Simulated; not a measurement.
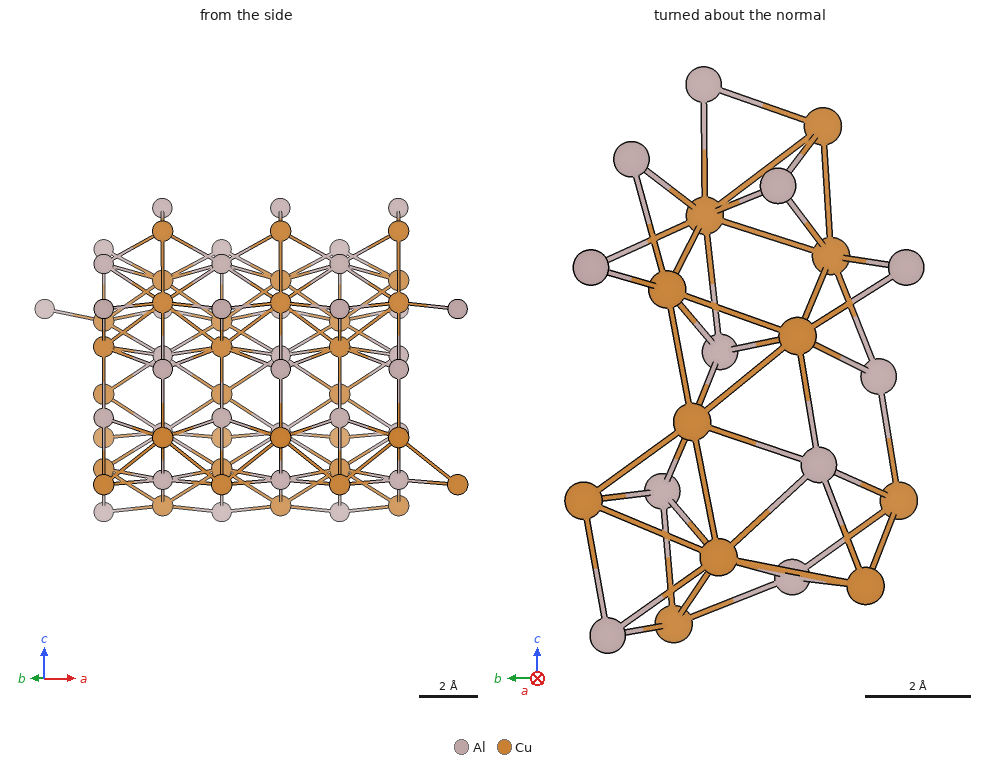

A ball-and-stick picture of a periodic slab, seen from the side and turned about the normal. The surface normal points up in side views; the vacuum is left out. 3×1 cells are drawn in the plane, with atoms at the edges repeated.

The cell holds 10 Al, 10 Cu. The slab was cut from bulk AlCu (C2/m).

### How is each face terminated?

The top face ends in Al, the bottom face in Al and Cu. The faces differ, so the slab can carry a dipole.

### How far apart are the outermost atoms along the normal?

About 11 Å from the lowest to the highest atom.

### Give the Miller indices of the face.

(0 0 1).

Results below were computed with DFT PBE, scalar-relativistic, plane waves, PAW; the settings were 420 eV cutoff, a 9×6×1 sampling of the Brillouin zone, Gaussian smearing of 0.1 eV, no spin polarisation.

### Predict the work functions of both surfaces.

4.59 eV at the top and 4.26 eV at the bottom.

It derives from a structure based on an entry of the Crystallography Open Database, from which, or from its relaxed cell, a slab was cut. The atoms were relaxed in a fixed cell with DFT PBE, scalar-relativistic, plane waves, PAW.

Timing: the PBE relaxation behind this (20 atoms in its input) needed 18 min (wall time) on 2 threads of Intel Xeon at 2.6 GHz (Ice Lake), with a peak memory of 2.4 GiB. Launch command: `dft run input.yaml --threads 2 --pin off --max-ram 5120MiB --backend cpu --events-out ev --progress --plain --runs-dir out`. The host was shared, and the program was a development build.
